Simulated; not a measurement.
# Calculations on ZnNi

Part 1: Relaxation

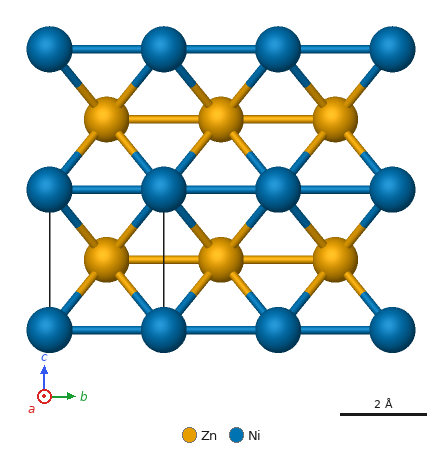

Crystalline ZnNi (set up in P4/mmm), before the relaxation. The picture is a ball-and-stick view of the cell of the calculation, repeated 1 × 3 × 2 with one cell outlined, seen along the a axis.

Case: biaxial strain in the a-b plane of -1.0 %; c and atoms relaxed.

Theory: DFT PBE, scalar-relativistic, plane waves, PAW.

Input
```yaml
crystal:
  lattice:
    - [2.6863091023, 0.0, 0.0]
    - [0.0, 2.6863091023, 0.0]
    - [0.0, 0.0, 3.2992522536]
  atoms:
    - { symbol: Zn, position: [0.5, 0.5, 0.5] }
    - { symbol: Ni, position: [0.0, 0.0, 0.0] }
basis:
  ecutwfc: 420
kpoints:
  mp_grid: { grid: [16, 16, 12] }
hamiltonian:
  xc: pbe
scf:
  occupations: { method: gaussian, width: 0.1 }
output:
  forces: true
  stress: true
  eigenvalues: true
relax:
  adjacent_minimum: "off"
  f_tol: 0.008
  max_steps: 40
  cell: { stress_tol: 0.05, fix: [a, b, gamma] }
```

> Where does the relaxation end?

The atoms keep their places relative to the cell (all moves are under 0.005 Å). The drawn cell changes as follows: a = b unchanged at 2.686 Å, c 3.299 → 3.332 Å (+1.0 %); the volume changes by +1.0 %. Among the contacts that change: Zn1–Ni2 2.516 → 2.527 Å. The space group stays P4/mmm (No. 123). Over 2 accepted moves (3 points after the start) the energy falls by 0.7 meV per atom. All forces vanish by symmetry, so only the cell relaxes. Pressure: 2.19 GPa at the start and 0.67 GPa at the end. The SCF was repeated once at an unchanged geometry on a basis and grid sized afresh for the cell, which shifted the energy by 0.1 meV per atom at most.

The end point in the same view:

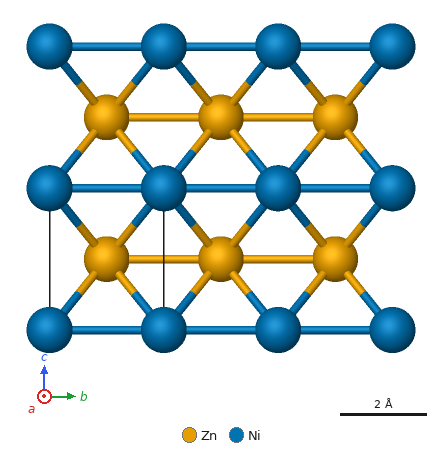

Part 2: Relaxation

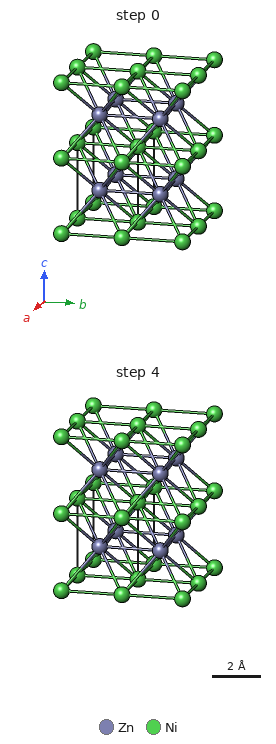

The structure of crystalline ZnNi (set up in P4/mmm) before (top) and after (bottom) a relaxation, at one scale.

The picture is a ball-and-stick view of the cell of the calculation, repeated 2 × 2 × 2 with one cell outlined, seen slightly off an axis.

Case: biaxial strain in the a-b plane of -2.0 %; c and atoms relaxed.

Theory: DFT PBE, scalar-relativistic, plane waves, PAW. Settings: plane-wave cutoff 420 eV; k-point mesh 16 × 16 × 12; occupations gaussian; smearing width 0.1 eV; no spin polarisation; cell relaxed at fixed a, b, gamma; force threshold 0.008 eV/Å; at most 40 steps.

### Describe what moved and what it gained.

The atoms keep their places relative to the cell (all moves are under 0.005 Å). Cell: a = b unchanged at 2.659 Å, c 3.319 → 3.383 Å (+1.9 %). Volume +1.9 %. Near-neighbour distances that change, for instance: Ni–Zn 2.508 → 2.529 Å. The space group stays P4/mmm (No. 123). The energy falls by 2.5 meV per atom in 3 accepted moves (4 points after the start). All forces vanish by symmetry, so only the cell relaxes. The pressure goes from 4.56 to 1.51 GPa. The SCF was repeated once at an unchanged geometry on a basis and grid sized afresh for the cell, which shifted the energy by 0.2 meV per atom at most. The run took of the order of 22 core-seconds on a shared host.

Part 3: A change

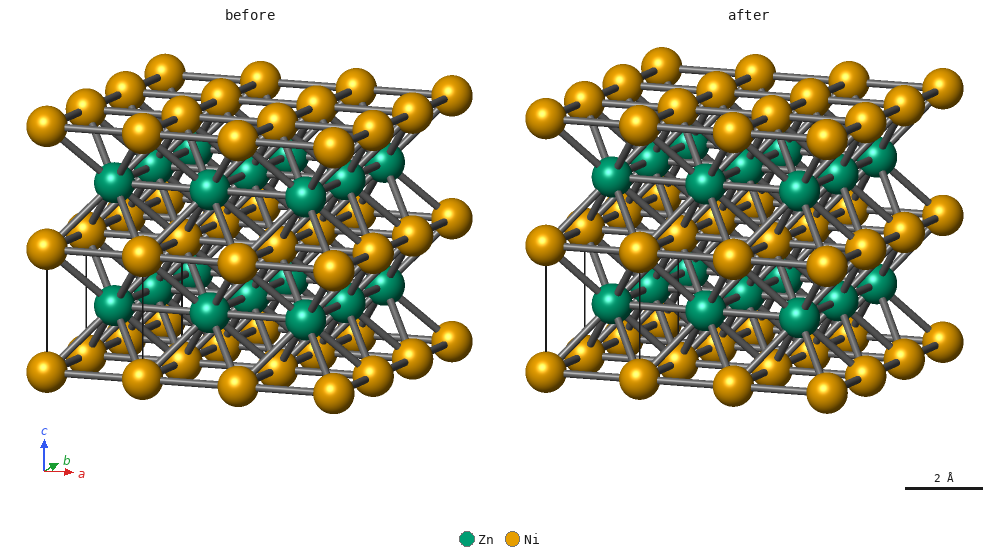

Left: a crystal of ZnNi (set up in P4/mmm). Right: the same structure after one change, at the same scale. A ball-and-stick model of the cell of the calculation, repeated 3 × 3 × 2 with one cell outlined, seen slightly off an axis.

All numbers below come from DFT PBE, scalar-relativistic, plane waves, PAW. Settings: plane-wave cutoff 420 eV; k-point mesh 16 × 16 × 12; occupations gaussian; smearing width 0.1 eV; no spin polarisation.

Q: Which change leads from the left to the right?

A: Biaxial strain in the a–b plane, −2.0 %, is applied. The c axis and the atoms are relaxed.

Q: How do the computed properties respond?

A: The volume changes by −0.9 %, with a = b 2.713 → 2.659 Å (−2.0 %), c 3.280 → 3.383 Å (+3.1 %). No atom moves by more than 0.005 Å relative to the cell. Some distances before and after: Zn–Zn 2.713 → 2.659 Å, Ni–Ni 2.713 → 2.659 Å, Ni–Zn 2.524 → 2.529 Å. The space group stays P4/mmm (No. 123). The energy rises by 3.2 meV per atom. The pressure goes from 0.0 to 1.5 GPa. The principal stresses (compression positive) are 0.0 GPa along c and 2.3 GPa across it.

Part 4: Series

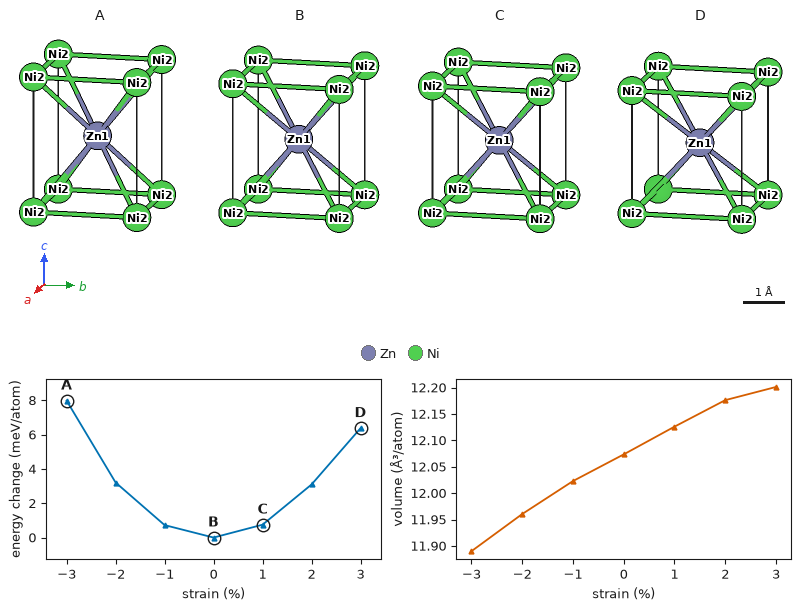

Members of a series of calculations on crystalline ZnNi (set up in P4/mmm), marked on the first curve. Style: ball-and-stick. Shown: the cell of the calculation, slightly off an axis.

Level of theory: DFT PBE, scalar-relativistic, plane waves, PAW. (plane-wave cutoff 420 eV; k-point mesh 16 × 16 × 12; occupations gaussian; smearing width 0.1 eV; no spin polarisation)

**Describe the series.**

Biaxial strain in the a–b plane, c and atoms relaxed. A (strain −3.0 %): energy change 8.0 meV/atom, volume 11.89 Å³ per atom. B (strain 0.0 %): energy change 0.0 meV/atom, volume 12.07 Å³ per atom. C (strain 1.0 %): energy change 0.7 meV/atom, volume 12.13 Å³ per atom. D (strain 3.0 %): energy change 6.4 meV/atom, volume 12.20 Å³ per atom. The rest compares A with D. The drawn cell changes as follows: a = b 2.632 → 2.795 Å (+6.2 %), c 3.433 → 3.124 Å (−9.0 %); the volume changes by +2.6 %. Some distances before and after: Zn–Zn 2.632 → 2.795 Å, Ni–Ni 2.632 → 2.795 Å, Ni–Zn 2.532 → 2.519 Å.
